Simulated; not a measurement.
# What a change does: single-point calculation on ZrS

System: ZrS (Fm-3m, 2 atoms in the cell).
Method of run A: DFT PBE, scalar-relativistic, plane waves, PAW, no spin polarisation.

The structure derives from an entry of the Crystallography Open Database. Text and figures count atoms from 1; the logs count them from 0 in places.

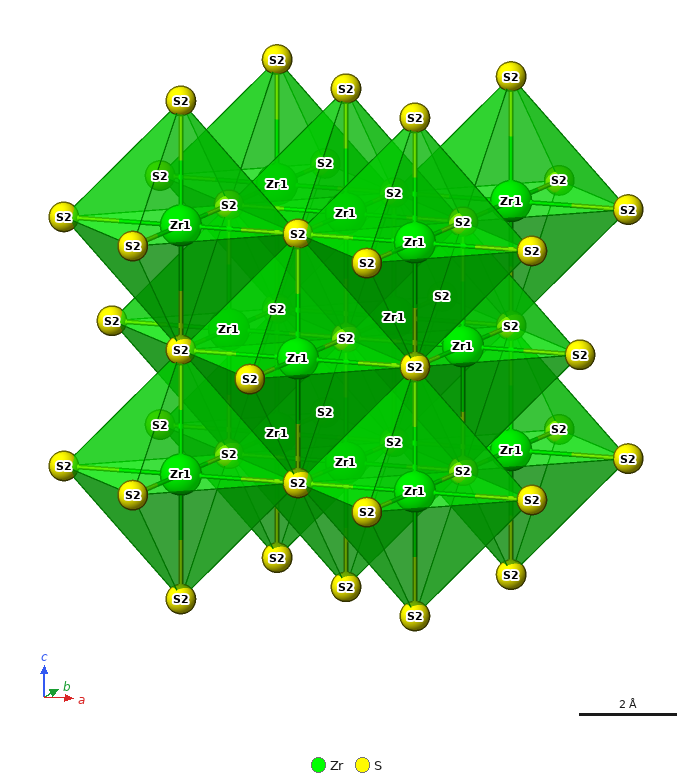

**Figure 1.** The input geometry (polyhedral view of the cell 4 times as large as that of the calculation, set on its symmetry axes, seen slightly off an axis; polyhedra are completed across the faces of the cell; atoms are numbered from 1 in the order of the input). An atom can appear more than once, as a periodic image.

### Input file, run A
```yaml
crystal:
  lattice:
    - [3.6971220906, 0.0, 0.0]
    - [0.0, 3.6971220906, 0.0]
    - [1.8485610453, 1.8485610453, 2.6142601012]
  atoms:
    - { symbol: Zr, position: [0.0, 0.0, 0.0] }
    - { symbol: S, position: [0.5, 0.5, 0.0] }
basis:
  ecutwfc: 420
kpoints:
  mp_grid: { grid: [9, 9, 13] }
hamiltonian:
  xc: pbe
scf:
  occupations: { method: gaussian, width: 0.1 }
output:
  forces: true
  stress: true
  eigenvalues: true
```

Launched with:
```bash
dft run input.yaml --threads 2 --pin off --max-ram 5120MiB --backend cpu --events-out ev --progress --plain --runs-dir out
```

Hardware: 2 threads of Arm Neoverse V2, 24 GiB of memory available, shared host.

### Output, shortened to warnings, some set-up lines, iterations and results (run A)
```
Warning: crystal.symmetry: narrowed to the stabiliser of the k-point mesh — unitary ops 48 → 4; excluded 44 operations that carry a point of the 9×9×13 mesh (shift [0, 0, 0]) off the mesh (the run samples exactly the mesh kpoints.mp_grid names, as under crystal.symmetry.detect: false, and its converged state has the mesh's symmetry, not the crystal's; ε∞, the Born charges and the force constants …
Basis set: ecut = 420 eV, 725 PW (Γ), exchange–correlation on 50×50×50 points (8 copies of the dense FFT grid, shifted against one another)
Symmetry: 4 space group operations
k-points: 295 of 1053
Initial density: superposition of atomic densities (neutral atoms: chi_scale 0, normalization atom), corrected by the library's trained network
[...]
SCF iter   1: F=—  HF=-5088.692051 eV  |F-HF|=—  |Δ(HF+E_count)|=         —  Δρ=2.38e-3  dr2=1.30e-3  ethr=1.77e-3  ⟨swp⟩=5.4  Hψ=48506  notcnv=0
SCF iter   2: F=—  HF=-5088.689822 eV  |F-HF|=—  |Δ(HF+E_count)|=   2.23e-3  Δρ=1.46e-3  dr2=6.58e-4  ethr=7.20e-6  ⟨swp⟩=2.4  Hψ=9154  notcnv=0
SCF iter   3: F=—  HF=-5088.689816 eV  |F-HF|=—  |Δ(HF+E_count)|=   5.94e-6  Δρ=3.77e-4  dr2=3.36e-5  ethr=3.66e-6  ⟨swp⟩=2.8  Hψ=6800  notcnv=0
SCF iter   4: F=—  HF=-5088.689850 eV  |F-HF|=—  |Δ(HF+E_count)|=   3.42e-5  Δρ=1.35e-4  dr2=4.48e-6  ethr=1.87e-7  ⟨swp⟩=1.0  Hψ=4149  notcnv=0
SCF iter   5: F=—  HF=-5088.689850 eV  |F-HF|=—  |Δ(HF+E_count)|=   3.25e-7  Δρ=2.50e-5  dr2=1.45e-7  ethr=2.49e-8  ⟨swp⟩=2.2  Hψ=6820  notcnv=0
SCF iter   6: F=-5088.689850 eV  HF=-5088.689850 eV  |F-HF|=4.27e-10  |Δ(HF+E_count)|=   7.87e-8  Δρ=3.86e-6  dr2=4.30e-9  ethr=5.56e-10  ⟨swp⟩=7.0  Hψ=21094  notcnv=0
SCF 1 converged in 6 iterations: F = -5088.689850 eV  dr2 = 4.30e-9
SCF converged after 6 iterations
Free energy (F): -5088.689850 eV
Harris-Foulkes:  -5088.689850 eV  (|F-HF|=4.27e-10)
Internal energy: -5088.684186 eV  (E = F + TS)
E sigma→0 (E₀):  -5088.687018 eV
Entropy (-TS):   -0.005665 eV (-2.832 meV/atom)
Fermi energy:    14.792351 eV
--- Per-component energies (eV) ---
  E_band       = -69.187304
  E_kinetic    = 444.984059
  E_local      = -691.754484  (includes V_loc(G=0)·N_el)
  E_nonlocal   = 107.719835
  E_hartree    = 218.418206
  E_xc         = -261.126996
  E_vxc        = -281.702533  (∫ρ·V_xc dr)
  E_paw        = -3554.411709  (= ΣΔE_a)
  E_vpaw       = -85.269166  (= ΣTr[D̂ρ^β])
  E_aug_tail   = 0.000027  (compensation charges beyond the density's cutoff)
  E_ewald      = -1352.513125
  E_smearing   = -0.005665  (= −TS)
  E_closure    = 0.000000  (closes the sum)
  Σ components = -5088.689850   (vs F -5088.689850, Δ=0.00e0)
--- Forces (eV/Å), atoms counted from 1 ---
  atom   1  Zr     0.00000000     0.00000000     0.00000000
  atom   2  S     -0.00000000    -0.00000000    -0.00000000
  max |Σ_I F_I| component: 1.38e-30 eV/Å
--- Stress (GPa, compression-positive) ---
        0.042167      -0.035670      -0.055601
       -0.035670       0.042167      -0.055601
       -0.055601      -0.055601      -0.321659
  P = ⅓ Tr σ = -0.0791 GPa (-0.791 kbar)
```

Run B used a changed input.

### The two runs side by side

```tsv
quantity	run A	run B
outcome	converged	converged
free energy per atom (eV)	−2544.3449	−2544.2223
energy per atom, smearing taken to zero (eV)	−2544.3435	−2544.2209
gap on the mesh (eV)	0.00	0.00
pressure (GPa)	−0.08	0.58
largest force (eV/Å)	0.000	0.000
SCF iterations	6	6
irreducible k-points	295	527
plane waves at Γ	725	331
wall time (shared host)	4.7 s	7.2 s
```

Which change of the input explains these differences?

The change (lines with − go, lines with + come):
```diff
+  symmetry: { detect: false }
-  ecutwfc: 420
+  ecutwfc: "250 eV"
```

The free energy of run B is 122.6 meV per atom higher, which measures how much it depends on this numerical setting. The pressure goes from −0.08 to 0.58 GPa. More plane waves can only lower the energy of a fixed Hamiltonian, so the higher cutoff gives the lower value. The number of SCF iterations is the same. The irreducible k-points go from 295 to 527. The plane waves at Γ go from 725 to 331. On the same kind of shared host run B took about 1.5 times as long.

### Output, shortened to warnings, some set-up lines, iterations and results (run B)
```
Warning: basis.ecutwfc = 250 eV is below the records' recommended 420 eV, and the density's cutoff is lower with it unless basis.ecutrho_ratio is high enough to keep the records' density cutoff: compare with a run at a higher cutoff
Basis set: ecut = 250 eV, 331 PW (Γ), exchange–correlation on 40×40×40 points (8 copies of the dense FFT grid, shifted against one another)
Symmetry: 1 space group operations
k-points: 527 of 1053 (time reversal used)
Initial density: superposition of atomic densities (neutral atoms: chi_scale 0, normalization atom), corrected by the library's trained network
[...]
SCF iter   1: F=—  HF=-5088.446919 eV  |F-HF|=—  |Δ(HF+E_count)|=         —  Δρ=7.02e-3  dr2=5.92e-3  ethr=1.77e-3  ⟨swp⟩=5.3  Hψ=82859  notcnv=0  defer=15
SCF iter   2: F=—  HF=-5088.444581 eV  |F-HF|=—  |Δ(HF+E_count)|=   2.34e-3  Δρ=3.68e-3  dr2=1.79e-3  ethr=3.29e-5  ⟨swp⟩=1.6  Hψ=15213  notcnv=0  defer=21
SCF iter   3: F=—  HF=-5088.444708 eV  |F-HF|=—  |Δ(HF+E_count)|=   1.27e-4  Δρ=4.10e-4  dr2=3.33e-5  ethr=9.94e-6  ⟨swp⟩=2.0  Hψ=12135  notcnv=0  defer=21
SCF iter   4: F=—  HF=-5088.444642 eV  |F-HF|=—  |Δ(HF+E_count)|=   6.64e-5  Δρ=1.73e-4  dr2=7.04e-6  ethr=1.85e-7  ⟨swp⟩=1.5  Hψ=8348  notcnv=0  defer=21
SCF iter   5: F=—  HF=-5088.444644 eV  |F-HF|=—  |Δ(HF+E_count)|=   2.16e-6  Δρ=3.69e-5  dr2=5.92e-7  ethr=3.91e-8  ⟨swp⟩=1.0  Hψ=7394  notcnv=0  defer=21
SCF iter   6: F=-5088.444644 eV  HF=-5088.444644 eV  |F-HF|=4.23e-9  |Δ(HF+E_count)|=   1.21e-8  Δρ=7.33e-6  dr2=2.17e-8  ethr=5.56e-10  ⟨swp⟩=7.0  Hψ=38608  notcnv=0
SCF 1 converged in 6 iterations: F = -5088.444644 eV  dr2 = 2.17e-8
SCF converged after 6 iterations
Free energy (F): -5088.444644 eV
Harris-Foulkes:  -5088.444644 eV  (|F-HF|=4.23e-9)
Internal energy: -5088.439040 eV  (E = F + TS)
E sigma→0 (E₀):  -5088.441842 eV
Entropy (-TS):   -0.005604 eV (-2.802 meV/atom)
Fermi energy:    14.803765 eV
--- Per-component energies (eV) ---
  E_band       = -69.410140
  E_kinetic    = 444.182048
  E_local      = -690.683621  (includes V_loc(G=0)·N_el)
  E_nonlocal   = 107.950395
  E_hartree    = 217.947322
  E_xc         = -260.911746
  E_vxc        = -281.457857  (∫ρ·V_xc dr)
  E_paw        = -3554.410462  (= ΣΔE_a)
  E_vpaw       = -85.296400  (= ΣTr[D̂ρ^β])
  E_aug_tail   = 0.000149  (compensation charges beyond the density's cutoff)
  E_ewald      = -1352.513125
  E_smearing   = -0.005604  (= −TS)
  E_closure    = 0.000000  (closes the sum)
  Σ components = -5088.444644   (vs F -5088.444644, Δ=0.00e0)
--- Forces (eV/Å), atoms counted from 1 ---
  atom   1  Zr    -0.00000000     0.00000001     0.00000001
  atom   2  S      0.00000000    -0.00000001    -0.00000001
  max |Σ_I F_I| component: 5.86e-9 eV/Å
--- Stress (GPa, compression-positive) ---
        0.699284      -0.040687      -0.051416
       -0.040687       0.699285      -0.051417
       -0.051416      -0.051417       0.338183
  P = ⅓ Tr σ = 0.5789 GPa (5.789 kbar)
```

For run A: Warnings: the k-point mesh lowers the symmetry that the run can use. For run B: These settings are looser than, or depart from, a standard set-up, so the numbers are not reference values for this system. Warnings: the cutoff is below the recommended one.
